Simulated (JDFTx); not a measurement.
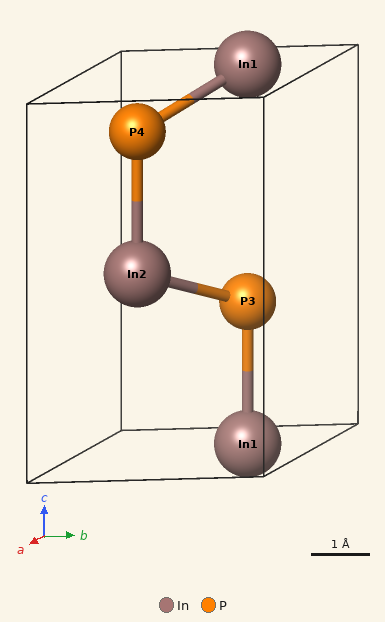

Figure 1. The structure (ball-and-stick view of the cell of the calculation, seen slightly off an axis; atoms are numbered from 1 in the order of the input). An atom can appear more than once, as a periodic image. Near neighbours in the periodic cell (some may lie outside the picture): In has 4 P at 2.55 to 2.56 Å; P has 4 In at 2.55 to 2.56 Å.

## InP: single-point calculation

System: InP (4 atoms in the cell).
Method: Kohn-Sham DFT of a periodic cell, PBEsol, PseudoDojo-SR-PBEsol-0.4.1-standard, no spin polarisation (JDFTx 1.7.0 (patched build)).

The structure derives from a Materials Project entry.

## Output
```
*************** JDFTx 1.7.0 (patched build) ***************

Input parsed successfully to the following command list (including defaults):
[... the input with its defaults ...]

---------- Setting up symmetries ----------

Found 24 point-group symmetries of the bravais lattice
Found 12 space-group symmetries with basis
Applied RMS atom displacement 4.54755e-10 bohrs to make symmetries exact.

---------- Initializing the Grid ----------
R =
[      7.87659     -3.93829            0  ]
[            0      6.82132            0  ]
[            0            0      12.9257  ]
unit cell volume = 694.482
G =
[   0.797704   0.460555         -0  ]
[          0   0.921109          0  ]
[          0         -0     0.4861  ]
Minimum fftbox size, Smin = [  60  60  100  ]
Chosen fftbox size, S = [  60  60  100  ]

---------- Initializing tighter grid for wavefunction operations ----------
R =
[      7.87659     -3.93829            0  ]
[            0      6.82132            0  ]
[            0            0      12.9257  ]
unit cell volume = 694.482
G =
[   0.797704   0.460555         -0  ]
[          0   0.921109          0  ]
[          0         -0     0.4861  ]
Minimum fftbox size, Smin = [  44  44  72  ]
Chosen fftbox size, S = [  48  48  72  ]

---------- Exchange Correlation functional ----------
Initalized PBEsol GGA exchange.
Initalized PBEsol GGA correlation.

---------- Setting up pseudopotentials ----------
Width of ionic core gaussian charges (only for fluid interactions / plotting) set to 0

Reading pseudopotential file 'pseudo/In.upf':
  'In' pseudopotential, 'PBESOL' functional
  Generated using ONCVPSP code by D. R. Hamann
  13 valence electrons, 3 orbitals, 6 projectors, 1001 radial grid points, with lMax = 2
    4D    l: 2   occupation: 10.0   eigenvalue: -0.683211
    5S    l: 0   occupation:  2.0   eigenvalue: -0.303394
    5P    l: 1   occupation:  1.0   eigenvalue: -0.092565
  Core radius for overlap checks: 2.17 bohrs.

Reading pseudopotential file 'pseudo/P.upf':
  'P' pseudopotential, 'PBESOL' functional
  Generated using ONCVPSP code by D. R. Hamann
  5 valence electrons, 2 orbitals, 6 projectors, 1001 radial grid points, with lMax = 2
    3S    l: 0   occupation:  2.0   eigenvalue: -0.511448
    3P    l: 1   occupation:  3.0   eigenvalue: -0.201377
  Core radius for overlap checks: 1.66 bohrs.

Initialized 2 species with 4 total atoms.

Folded 1 k-points by 7x7x4 to 196 k-points.

---------- Setting up k-points, bands, fillings ----------
Adding inversion symmetry to k-mesh for non-inversion-symmetric unit cell.
Reduced to 24 k-points under symmetry.
Computing the number of bands and number of electrons
Calculating initial fillings.
nElectrons:  36.000000   nBands: 25   nStates: 24

----- Setting up reduced wavefunction bases (one per k-point) -----
average nbasis = 6869.566 , ideal nbasis = 6868.426

---------- Setting up ewald sum ----------
Optimum gaussian width for ewald sums = 2.804059 bohr.
Real space sum over 1089 unit cells with max indices [  5  5  4  ]
Reciprocal space sum over 2873 terms with max indices [  6  6  8  ]

---------- Allocating electronic variables ----------
Initializing wave functions:  linear combination of atomic orbitals
In pseudo-atom occupations:   s ( 2 )  p ( 1 )  d ( 10 )
P pseudo-atom occupations:   s ( 2 )  p ( 3 )
	FillingsUpdate:  mu: +0.287266851  nElectrons: 36.000000
LCAOMinimize: Iter:   0  F: -126.4631506009525879  |grad|_K:  2.546e-03  alpha:  1.000e+00
	FillingsUpdate:  mu: +0.267542373  nElectrons: 36.000000
LCAOMinimize: Iter:   1  F: -126.4912365251129245  |grad|_K:  6.615e-05  alpha:  4.743e-01  linmin: -2.992e-01  cgtest:  8.473e-01
LCAOMinimize: Encountered beta<0, resetting CG.
[... 5 lines of inner loops ...]
LCAOMinimize: Iter:   4  F: -126.4912593079950653  |grad|_K:  6.149e-08  alpha:  9.146e-01  linmin: -1.256e-04  cgtest: -1.219e-03
	FillingsUpdate:  mu: +0.267244846  nElectrons: 36.000000
LCAOMinimize: Iter:   5  F: -126.4912593080215544  |grad|_K:  1.003e-08  alpha:  7.822e-01  linmin:  1.183e-03  cgtest: -2.854e-03
LCAOMinimize: Converged (|Delta F|<1.000000e-06 for 2 iters).

-------- Electronic minimization -----------
Will mix electronic density at each iteration.
	FillingsUpdate:  mu: +0.267244846  nElectrons: 36.000000
	FillingsUpdate:  mu: +0.257974302  nElectrons: 36.000000
SCF: Cycle:  0   F: -126.564901632540312   dF: -7.364e-02   |Residual|: 6.016e-02   |deigs|: 3.285e-02
	FillingsUpdate:  mu: +0.258218152  nElectrons: 36.000000
SCF: Cycle:  1   F: -126.566874235356096   dF: -1.973e-03   |Residual|: 3.537e-02   |deigs|: 3.137e-03
	FillingsUpdate:  mu: +0.260185964  nElectrons: 36.000000
SCF: Cycle:  2   F: -126.567181407673445   dF: -3.072e-04   |Residual|: 5.631e-03   |deigs|: 2.714e-03
	FillingsUpdate:  mu: +0.260528067  nElectrons: 36.000000
SCF: Cycle:  3   F: -126.567215502186571   dF: -3.409e-05   |Residual|: 2.620e-03   |deigs|: 4.316e-04
	FillingsUpdate:  mu: +0.261064185  nElectrons: 36.000000
SCF: Cycle:  4   F: -126.567224831196484   dF: -9.329e-06   |Residual|: 1.023e-03   |deigs|: 6.316e-04
	FillingsUpdate:  mu: +0.261048555  nElectrons: 36.000000
SCF: Cycle:  5   F: -126.567227566410907   dF: -2.735e-06   |Residual|: 3.954e-04   |deigs|: 9.443e-05
	FillingsUpdate:  mu: +0.261135376  nElectrons: 36.000000
SCF: Cycle:  6   F: -126.567229429490169   dF: -1.863e-06   |Residual|: 9.315e-05   |deigs|: 1.341e-04
	FillingsUpdate:  mu: +0.261136554  nElectrons: 36.000000
SCF: Cycle:  7   F: -126.567230258155121   dF: -8.287e-07   |Residual|: 4.736e-05   |deigs|: 5.314e-05
	FillingsUpdate:  mu: +0.261137278  nElectrons: 36.000000
SCF: Cycle:  8   F: -126.567230802368400   dF: -5.442e-07   |Residual|: 1.413e-05   |deigs|: 3.669e-05
	FillingsUpdate:  mu: +0.261136885  nElectrons: 36.000000
SCF: Cycle:  9   F: -126.567231103808822   dF: -3.014e-07   |Residual|: 1.054e-05   |deigs|: 3.899e-05
	FillingsUpdate:  mu: +0.261136831  nElectrons: 36.000000
SCF: Cycle: 10   F: -126.567231283926887   dF: -1.801e-07   |Residual|: 6.619e-06   |deigs|: 5.421e-05
	FillingsUpdate:  mu: +0.261136903  nElectrons: 36.000000
SCF: Cycle: 11   F: -126.567231381952354   dF: -9.803e-08   |Residual|: 6.280e-06   |deigs|: 3.601e-05
	FillingsUpdate:  mu: +0.261136943  nElectrons: 36.000000
SCF: Cycle: 12   F: -126.567231440097544   dF: -5.815e-08   |Residual|: 3.776e-06   |deigs|: 4.574e-05
	FillingsUpdate:  mu: +0.261136966  nElectrons: 36.000000
SCF: Cycle: 13   F: -126.567231469884902   dF: -2.979e-08   |Residual|: 1.780e-06   |deigs|: 2.434e-05
	FillingsUpdate:  mu: +0.261136943  nElectrons: 36.000000
SCF: Cycle: 14   F: -126.567231490781893   dF: -2.090e-08   |Residual|: 2.843e-06   |deigs|: 2.349e-05
	FillingsUpdate:  mu: +0.261136931  nElectrons: 36.000000
SCF: Cycle: 15   F: -126.567231499616952   dF: -8.835e-09   |Residual|: 3.613e-06   |deigs|: 1.785e-05
	FillingsUpdate:  mu: +0.261136851  nElectrons: 36.000000
SCF: Cycle: 16   F: -126.567231505821823   dF: -6.205e-09   |Residual|: 5.155e-06   |deigs|: 4.132e-05
	FillingsUpdate:  mu: +0.261136859  nElectrons: 36.000000
SCF: Cycle: 17   F: -126.567231508863770   dF: -3.042e-09   |Residual|: 5.540e-06   |deigs|: 3.074e-05
	FillingsUpdate:  mu: +0.261136902  nElectrons: 36.000000
SCF: Cycle: 18   F: -126.567231510447058   dF: -1.583e-09   |Residual|: 5.318e-06   |deigs|: 1.259e-05
	FillingsUpdate:  mu: +0.261136945  nElectrons: 36.000000
SCF: Cycle: 19   F: -126.567231511492849   dF: -1.046e-09   |Residual|: 5.066e-06   |deigs|: 1.175e-05
	FillingsUpdate:  mu: +0.261137072  nElectrons: 36.000000
SCF: Cycle: 20   F: -126.567231511930757   dF: -4.379e-10   |Residual|: 3.632e-06   |deigs|: 9.062e-06
	FillingsUpdate:  mu: +0.261137085  nElectrons: 36.000000
SCF: Cycle: 21   F: -126.567231512240255   dF: -3.095e-10   |Residual|: 3.409e-06   |deigs|: 8.869e-06
SCF: Converged (|Delta E|<1.000000e-09 for 2 iters).

Setting wave functions to eigenvectors of Hamiltonian
Converging empty states (this may take a while):
EmptyStates: None of the convergence criteria satisfied.
|deigs|: 3.669e-04

# Stress tensor in Cartesian coordinates [Eh/a0^3]:
[   2.6713e-05            0            0  ]
[            0   2.6713e-05            0  ]
[            0            0  2.72495e-05  ]

# Ionic positions in lattice coordinates:
ion In   0.333333333333333   0.666666666666667   0.000196250000000 1
ion In   0.666666666666667   0.333333333333333   0.500196250000000 1
ion P   0.333333333333333   0.666666666666667   0.374804750000000 1
ion P   0.666666666666667   0.333333333333333   0.874804750000000 1

# Forces in Cartesian coordinates:
force In  -0.000000000000000  -0.000000000000000  -0.000046580756704 1
force In  -0.000000000000000  -0.000000000000000  -0.000046580756705 1
force P   0.000000000000000  -0.000000000000000   0.000047012056990 1
force P   0.000000000000000  -0.000000000000000   0.000047012056990 1

# Energy components:
   Eewald =      -88.9734516020774464
       EH =       37.1696004513989990
     Eloc =     -112.1434498054822342
      Enl =      -27.3931875202462507
      Exc =      -43.7342126907596480
 Exc_core =       19.8995750998993373
       KE =       88.6078960646869263
-------------------------------------
     Etot =     -126.5672300025803025
       TS =        0.0000015096599568
-------------------------------------
        F =     -126.5672315122402551

IonicMinimize: Iter:   0  F: -126.567231512240255  |grad|_K:  2.702e-05
IonicMinimize: Converged (|grad|_K<1.000000e-04).

#--- Lowdin population analysis ---
# oxidation-state In +0.294 +0.294
# oxidation-state P -0.259 -0.259

Dumping 'run.eigStats' ...
	eMin: -0.278039 at state 9 ( [ +0.000000 +0.428571 +0.000000 ] spin 0 )
	HOMO: +0.250162 at state 0 ( [ +0.000000 +0.000000 +0.000000 ] spin 0 )
	mu  : +0.261137
	LUMO: +0.270549 at state 0 ( [ +0.000000 +0.000000 +0.000000 ] spin 0 )
	eMax: +0.532821 at state 10 ( [ +0.000000 +0.428571 +0.250000 ] spin 0 )
	HOMO-LUMO gap: +0.020387
	Optical gap  : +0.020387 at state 0 ( [ +0.000000 +0.000000 +0.000000 ] spin 0 )
WARNING: the last solve of the electrons (or of bands or displaced states from it) ended unconverged.
Done!
```

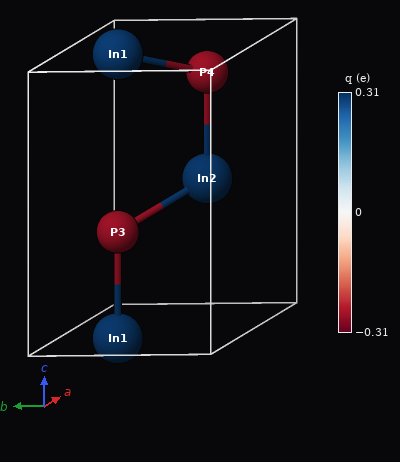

Figure 2. Löwdin charges, as the colour of each atom (ball-and-stick view of the cell of the calculation, seen at an oblique angle; atoms are numbered from 1 in the order of the input). By element: In +0.29 and P −0.26 e.

The run was set up as follows.

## Input
```
lattice \
    7.8765875919    -3.9382937958     0.0000000000 \
    0.0000000000     6.8213249496     0.0000000000 \
    0.0000000000     0.0000000000    12.9257079275
coords-type Lattice
ion In     0.3333333333     0.6666666667     0.0001962500 1
ion In     0.6666666667     0.3333333333     0.5001962500 1
ion P      0.3333333333     0.6666666667     0.3748047500 1
ion P      0.6666666667     0.3333333333     0.8748047500 1

ion-species pseudo/In.upf
ion-species pseudo/P.upf
elec-cutoff 35 280
elec-ex-corr gga-PBEsol
kpoint-folding 7 7 4
elec-smearing Fermi 0.0018374661
elec-n-bands 25
electronic-SCF nIterations 100 energyDiffThreshold 1e-09
electronic-minimize nIterations 30 energyDiffThreshold 1e-7
converge-empty-states yes
forces-output-coords Cartesian

dump-name run.$VAR
dump End Ecomponents EigStats BandEigs Kpoints Forces Stress ElecDensity Dtot KEdensity
```

Launch command:
```bash
jdftx -c 1 -i InP.in -o InP.out
```

## Key numbers

| quantity | value |
| --- | --- |
| outcome | converged |
| space group (tolerance 0.01 Å) | P6₃mc (186) |
| electrons treated | 36 |
| free energy | −3444.0698 eV |
| Fermi energy | 7.106 eV |
| gap on the k-point mesh | 0.55 eV |
| pressure | −0.79 GPa |
| largest force (length of the vector) | 0.002 eV/Å |
| hardware | 1 thread of Intel Xeon (Granite Rapids), 32 GiB of memory available, shared host |
| wall time | 2.7 min |
| peak memory | 0.32 GiB |

## Remarks

Notes on the run: WARNING: the last solve of the electrons (or of bands or displaced states from it) ended unconverged.
